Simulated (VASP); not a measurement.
**GaN: a changed input and its effect**

System: GaN (Cm, 2 atoms in the cell).
Method of run 1: Kohn-Sham DFT of a periodic cell, PBEsol, VASP PAW PBE potentials, recommended, no spin polarisation (VASP 6.6.1).

The structure derives from a Materials Project entry. 

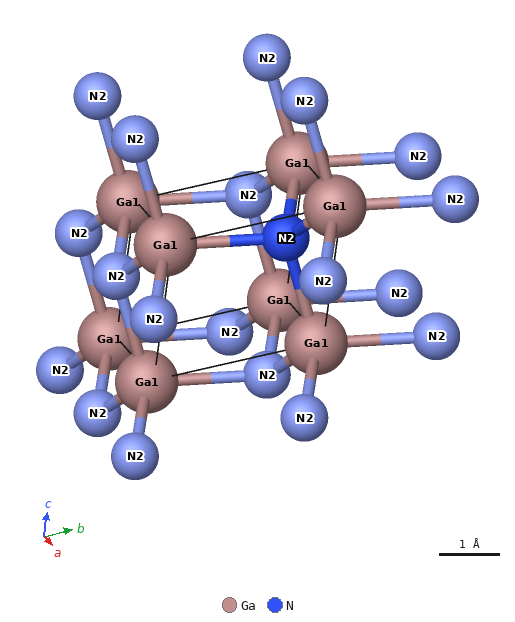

Figure 1. The structure (ball-and-stick view of the cell of the calculation, seen slightly off an axis; neighbours outside the cell are drawn fainter; atoms are numbered from 1 in the order of the input). Near neighbours in the crystal (not all of them lie inside the picture): Ga has 4 N at 1.74 to 2.05 Å; N has 4 Ga at 1.74 to 2.05 Å.

## INCAR, run 1
```
PREC = Accurate
ENCUT = 520
EDIFF = 1E-6
ISMEAR = 0
SIGMA = 0.05
LREAL = F
LASPH = T
NELM = 80
ALGO = Normal
ISIF = 2
LWAVE = F
LCHARG = F
GGA = PS
NBANDS = 16
```

## KPOINTS, run 1
```
Automatic mesh
0
Gamma
  10 10 10
```

## POSCAR, run 1
```
GaN
1.0
    0.0000000000      2.2535006075      2.2535006075
    2.2535006075      0.0000000000      2.2535006075
    2.2535006075      2.2535006075      0.0000000000
Ga N
1 1
Direct
   -0.0332815530     -0.0332815530     -0.0137856706
    0.7500000000      0.7500000000      0.7500000000
```

Launched with:
```bash
cat potpaw_PBE.64/Ga_d/POTCAR potpaw_PBE.64/N/POTCAR > POTCAR
mpirun -np 1 vasp_std > vasp.out
```

Hardware: 1 thread of Intel Xeon @ 2.90GHz (Ice Lake), 128 GiB of memory available, shared host.

## OSZICAR and lines of OUTCAR (run 1)
```
N       E                     dE             d eps       ncg     rms          rms(c)
DAV:   1     0.886420048450E+02    0.88642E+02   -0.88310E+03  9640   0.208E+03
DAV:   2    -0.823354134700E+01   -0.96876E+02   -0.89916E+02 10344   0.345E+02
DAV:   3    -0.146119576820E+02   -0.63784E+01   -0.63518E+01 10432   0.741E+01
DAV:   4    -0.146897794607E+02   -0.77822E-01   -0.77811E-01 11320   0.875E+00
DAV:   5    -0.146907935670E+02   -0.10141E-02   -0.10141E-02 10800   0.900E-01    0.747E+00
DAV:   6    -0.127808454905E+02    0.19099E+01   -0.46740E+00 13784   0.422E+01    0.273E+00
DAV:   7    -0.127675389005E+02    0.13307E-01   -0.29484E-01  9376   0.601E+00    0.175E+00
DAV:   8    -0.127486638621E+02    0.18875E-01   -0.56980E-02 11368   0.294E+00    0.701E-01
DAV:   9    -0.127453139123E+02    0.33499E-02   -0.12005E-02 13200   0.226E+00    0.182E-01
DAV:  10    -0.127454557444E+02   -0.14183E-03   -0.11667E-03 10056   0.412E-01    0.951E-02
DAV:  11    -0.127454246872E+02    0.31057E-04   -0.10708E-04 13472   0.151E-01    0.535E-03
DAV:  12    -0.127454259189E+02   -0.12316E-05   -0.84511E-06 10328   0.325E-02    0.134E-03
DAV:  13    -0.127454259260E+02   -0.71432E-08   -0.26095E-07  6064   0.908E-03
   1 F= -.12745426E+02 E0= -.12745426E+02  d E =-.397731E-21
[... from OUTCAR:]
  free energy    TOTEN  =       -12.74542593 eV
  energy without entropy =      -12.74542593  energy(sigma->0) =      -12.74542593
 E-fermi :   5.7017     XC(G=0): -11.8965     alpha+bet :-13.3789
  free  energy   TOTEN  =       -12.7454259260 eV
  energy  without entropy=      -12.7454259260  energy(sigma->0) =      -12.74542593
```

The input of run 2 differs as follows (lines with − go, lines with + come):
```diff
-EDIFF = 1E-6
+EDIFF = 1E-7
-NELM = 80
-ALGO = Normal
+NELM = 100
+ALGO = Fast
-LCHARG = F
+LCHARG = T
+LELF = T
+LVHAR = T
-Automatic mesh
+regular mesh
-   -0.0332815530     -0.0332815530     -0.0137856706
+    0.0665631061      0.0665631061     -0.1606975535
```

How does run 2 compare with run 1?

With the same functional and potentials, run 2 lies 86.6 meV per atom higher (other lines of the input change too). The gap on the mesh goes from 1.45 to 1.40 eV. The pressure goes from 4.81 to 6.87 GPa. The largest force goes from 4.191 to 2.010 eV/Å. The SCF takes 14 iterations against 13.

## OSZICAR and lines of OUTCAR (run 2)
```
N       E                     dE             d eps       ncg     rms          rms(c)
DAV:   1     0.862286051627E+02    0.86229E+02   -0.81435E+03  9496   0.194E+03
DAV:   2    -0.864525392589E+01   -0.94874E+02   -0.88441E+02 10608   0.331E+02
DAV:   3    -0.145552168581E+02   -0.59100E+01   -0.58871E+01 10496   0.718E+01
DAV:   4    -0.146250435529E+02   -0.69827E-01   -0.69819E-01 11312   0.837E+00
DAV:   5    -0.146260583256E+02   -0.10148E-02   -0.10148E-02 10784   0.906E-01    0.764E+00
RMM:   6    -0.126156744424E+02    0.20104E+01   -0.24561E+00 13549   0.110E+01    0.246E+00
RMM:   7    -0.125954765730E+02    0.20198E-01   -0.21643E-01 13119   0.423E+00    0.173E+00
RMM:   8    -0.125749112242E+02    0.20565E-01   -0.40023E-02 14536   0.203E+00    0.356E-01
RMM:   9    -0.125720062672E+02    0.29050E-02   -0.85203E-03 14709   0.793E-01    0.122E-01
RMM:  10    -0.125722181745E+02   -0.21191E-03   -0.15486E-03 14042   0.302E-01    0.668E-02
RMM:  11    -0.125721683715E+02    0.49803E-04   -0.15054E-04 14406   0.126E-01    0.108E-02
RMM:  12    -0.125721690143E+02   -0.64277E-06   -0.27712E-05 14462   0.477E-02    0.607E-03
RMM:  13    -0.125721690667E+02   -0.52451E-07   -0.32702E-06 14089   0.175E-02    0.201E-03
RMM:  14    -0.125721690463E+02    0.20382E-07   -0.62305E-07 11743   0.777E-03
   1 F= -.12572169E+02 E0= -.12572169E+02  d E =-.234884E-13
[... from OUTCAR:]
  free energy    TOTEN  =       -12.57216905 eV
  energy without entropy =      -12.57216905  energy(sigma->0) =      -12.57216905
 E-fermi :   5.7082     XC(G=0): -11.9034     alpha+bet :-13.3789
  free  energy   TOTEN  =       -12.5721690463 eV
  energy  without entropy=      -12.5721690463  energy(sigma->0) =      -12.57216905
```

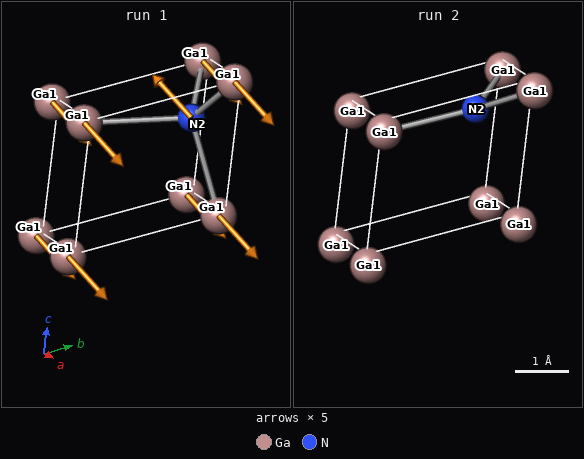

Figure 2. The two input geometries at one scale (ball-and-stick view of the cell of the calculation, seen slightly off an axis). The orange arrows on the first give the shifts of the atoms relative to the cell, magnified 5 times. The largest moves, 0.24 Å, are those of Ga1 and N2. Largest moves by element: Ga 0.24 Å, N 0.24 Å. The lattice vectors keep their values. Among the contacts that change: Ga1–N2 1.998 → 2.371 Å.

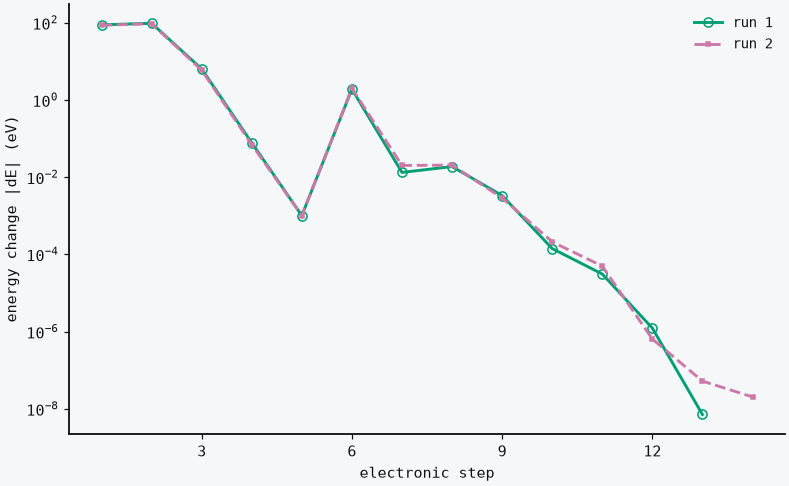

Figure 3. Convergence of the two runs: energy change |dE| against the electronic step. Run 1 takes 13 steps in all, and run 2 takes 14.

## The two runs side by side

```tsv
quantity	run 1	run 2
outcome	converged	converged
free energy per atom (eV)	−6.3727	−6.2861
gap on the mesh (eV)	1.45	1.40
pressure (GPa)	4.81	6.87
largest force (eV/Å)	4.191	2.010
SCF iterations	13	14
irreducible k-points	282	282
plane waves at Γ	636	636
```

Of two timed runs behind this (PBEsol single point; inputs of 2 atoms), the shorter needed 55 s of wall time and the longer 62 s, on one MPI rank of Intel Xeon Platinum 8375C (Ice Lake). The machines were shared with other jobs.
